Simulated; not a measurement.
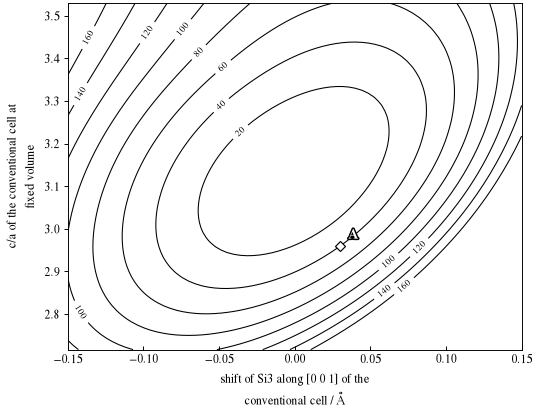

SrSi2 (I4_1/amd, No. 141; 6 atoms in the cell). 
- The energy is mapped over a free internal coordinate and the cell.
- Coordinates scanned: (1) shift of Si3 along [0 0 1] of the conventional cell, Cartesian (0 0 1), its symmetry partners moved as symmetry demands (measured in the relaxed cell); (2) c/a of the conventional cell at fixed volume.
- Nothing is relaxed (all other coordinates fixed).
- The scan uses an 11 × 11 grid.
- Points are written as (first, second).
- All energies are given in meV/atom relative to the lowest grid point.
- Theory: DFT PBEsol, scalar-relativistic, plane waves, PAW. Settings: cutoff 420 eV, k-mesh 12×12×12, gaussian smearing 0.15 eV, no spin polarisation.

Drawn: contour lines labelled in meV/atom (none above 160), the point A. Between grid points the surface is interpolated.

> Which way does the force act at A, and how strong is it?

A, at (0.03 Å, 2.960), is not a stationary point. The computed force is 920 meV/atom for each Å towards smaller values of the first coordinate and 360 meV/atom for each unit towards larger values of the second coordinate.

Timing: the run behind this (6 atoms in its input) needed 6.5 min of wall time on 4 threads of AMD EPYC 9R45 (Zen 5). Command: `dft run input.yaml --threads 4 --pin off --max-ram 8192MiB --backend cpu --events-out ev --progress --plain --runs-dir out`. The host was shared, and the program was a development build.
